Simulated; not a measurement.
System: zincblende HgTe, space group F-43m, 2 atoms in the primitive cell, relaxed with r2SCAN; unstrained, cubic a = 6.578 Å. All lengths are scaled by the strain listed; symmetry fixes the atoms. Points keep the names and reduced coordinates of the unstrained primitive cell. Computed with an electronic-structure code: PBE, built-in PAW set, no spin polarisation, no spin-orbit coupling, 6×6×6 k mesh, 420 eV cutoff, Fermi-Dirac smearing of 0.02 eV.

At 0 % the lowest conduction levels at the points plotted lie −0.84 eV (Γ), 0.71 eV (L), 1.92 eV (X) and 2.25 eV (U) above the valence top at Γ.

Q: How does each level move from −2.78 % to +3.89 %?

A: Γ falls by 0.44 eV, L stays within 0.02 eV, X stays within 0.04 eV and U falls by 0.08 eV. Straight lines through the points have slopes of −66 at Γ, −3 at L, −2 at X and −13 at U (meV for each 1 % of strain). The lowest is the one at Γ, over the whole range.

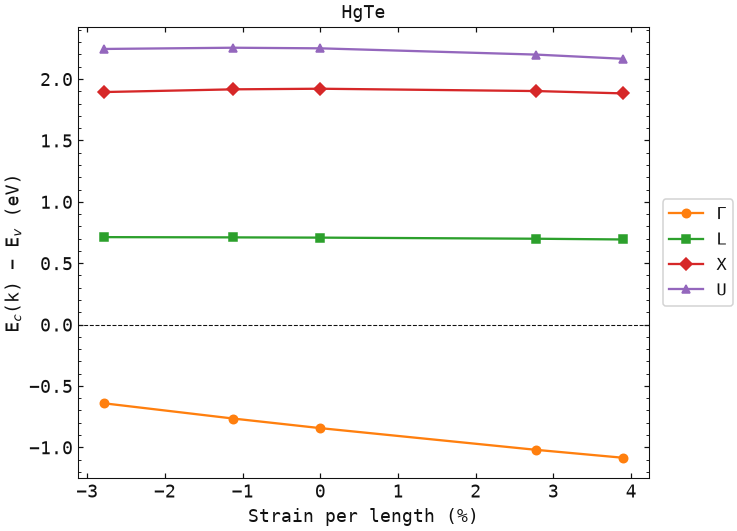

Lowest conduction level at each named k point, counted from the valence-band top at Γ. A negative value at Γ means that the s-like level, then filled, lies under the p-like triplet: the bands are inverted and there is no gap. The names follow the standardised cell of this lattice; in reduced coordinates of the cell that was run, L is (0, 0, 0.5), X is (−0.5, −0.5, 0) and U is (−0.375, −0.375, 0.25).

```
 strain  Γ (eV)  L (eV)  X (eV)  U (eV)
−2.78 %   −0.64    0.71    1.89    2.24
−1.12 %   −0.77    0.71    1.92    2.25
    0 %   −0.84    0.71    1.92    2.25
+2.78 %   −1.02    0.70    1.90    2.20
+3.89 %   −1.08    0.69    1.88    2.16
```

Spin-orbit coupling is left out, which matters for Hg and Te.

Timing: 5 timed runs behind this (PBE single point; inputs of 2 atoms) took 0.4 to 2.4 s of wall time each (median 1.4 s), on 4 threads of various AMD EPYC and Arm Neoverse processors. Launch command: `dft run input.yaml --threads 4 --pin off --max-ram 5529MiB --backend cpu --events-out ev --progress --plain --runs-dir out`. The hosts were shared with other jobs. The program was a development build.
